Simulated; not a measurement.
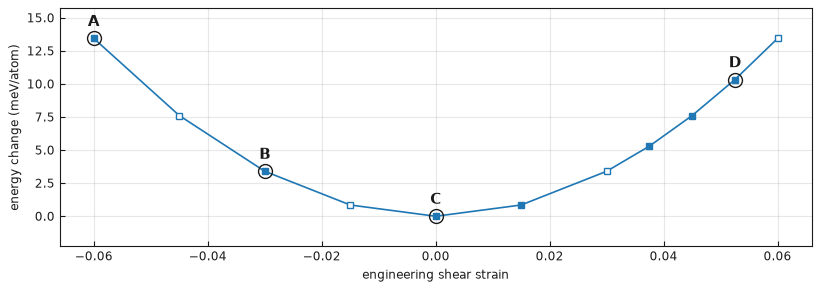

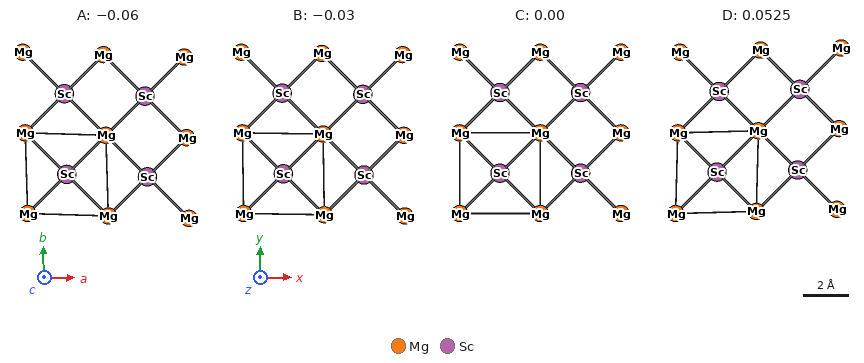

Solid MgSc (Pm-3m): the cell is strained in shear in the xy plane, with the atoms kept at their fractional coordinates. x, y and z are the Cartesian axes of the input. The lettered frames are marked on the plot. Hollow markers are points alike by symmetry, not computed again. The picture is a ball-and-stick view of the cell of the calculation, repeated 2 × 2 × 1 with one cell outlined, seen along the c axis.

The calculation used DFT PBEsol, scalar-relativistic, plane waves, PAW. Set-up: plane-wave cutoff 420 eV; k-point mesh 14 × 14 × 14; occupations gaussian; smearing width 0.15 eV; no spin polarisation. Energies (free energies at the smearing named) are counted from the cell as listed in its source, which wasn't relaxed.

### Read off the main features of the energy profile.

The lowest computed point lies at the strain 0.00 (0.0 meV/atom). At the ends of the scan the energy is 13.4 meV/atom (−0.06) and 13.4 meV/atom (0.06). The unrelaxed reference is under a pressure of −1.4 GPa. The distortion takes the space group from Pm-3m to Cmmm. At the strain −0.06 the cell of the drawing goes a 3.596 → 3.598 Å, b 3.596 → 3.598 Å, γ 90.0° → 93.4°.

The computed points:

| engineering shear strain | energy change (meV/atom) |
| --- | --- |
| −0.0600 | 13.4 |
| −0.0450 | 7.6 |
| −0.0300 | 3.4 |
| −0.0150 | 0.9 |
| 0.0000 | 0.0 |
| 0.0150 | 0.9 |
| 0.0300 | 3.4 |
| 0.0375 | 5.3 |
| 0.0450 | 7.6 |
| 0.0525 | 10.3 |
| 0.0600 | 13.4 |

Points that are alike by symmetry were computed once.

Cost: 7 of the runs behind this (PBEsol single point; inputs of 2 atoms) took 7.7 to 35 s of wall time each (median 27 s), on one thread (processor not recorded). The program was a development build.
